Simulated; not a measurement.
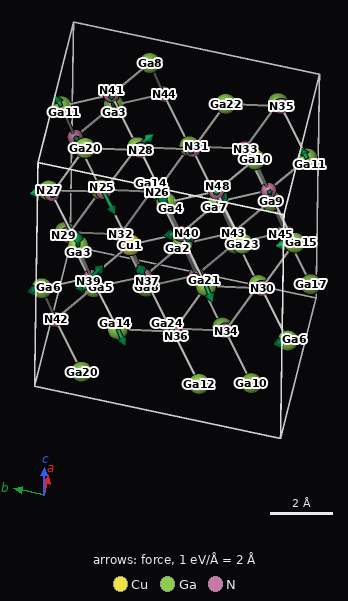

Starting geometry of a defect cell of composition Ga$_{23}$CuN$_{24}$ (cell charge +1) with the computed forces as green arrows. The picture is a ball-and-stick view of the cell of the calculation, seen from a free direction.

Case: Cu on a Ga site (b), charge +1, atoms relaxed at the host's cell.

Theory: DFT PBE, scalar-relativistic, plane waves, PAW. Set-up: plane-wave cutoff 420 eV; k-point mesh 2 × 2 × 2; occupations gaussian; smearing width 0.01 eV; mesh shifted by (0.5, 0.5, 0.5); collinear spin; atoms relaxed in a fixed cell; force threshold 0.025 eV/Å; at most 45 steps.

Is this structure relaxed? If not, where do the atoms go?

It isn't relaxed: the largest force vector, on an N atom, is 0.46 eV/Å. The atoms end up moving mostly along the starting forces (cosine between the two patterns 0.86). The largest move is that of an N atom, 0.039 Å along [−1 −1 −1]. Largest moves by element: N 0.039 Å, Ga 0.020 Å, Cu 0.010 Å. The cell doesn't change. Near-neighbour distances that change, for instance: Cu–N 2.010 → 1.982 Å, Ga–N 1.962 → 1.985 Å, Ga–N 1.971 → 1.964 Å. Over 2 accepted moves (3 points after the start) the energy falls by 58.1 meV per cell of the calculation. The largest force component goes from 0.46 to 0.024 eV/Å. 1 step only repeated the SCF at the same geometry.

Limits of the set-up: the periodic images lie only 8.3 Å apart, so the values are limited by the cell's size; the cell is charged, on a uniform background, and energies carry no finite-size correction.

Run time: a run of the PBE relaxation behind this (48 atoms in its input) took 3.7 min on 4 threads of Arm Neoverse V1, with a peak memory of 3.1 GiB. Command: `dft run input.yaml --threads 4 --pin off --max-ram 6144MiB --backend cpu --events-out ev --progress --plain --runs-dir out`. The machine was shared, and the program was a development build.
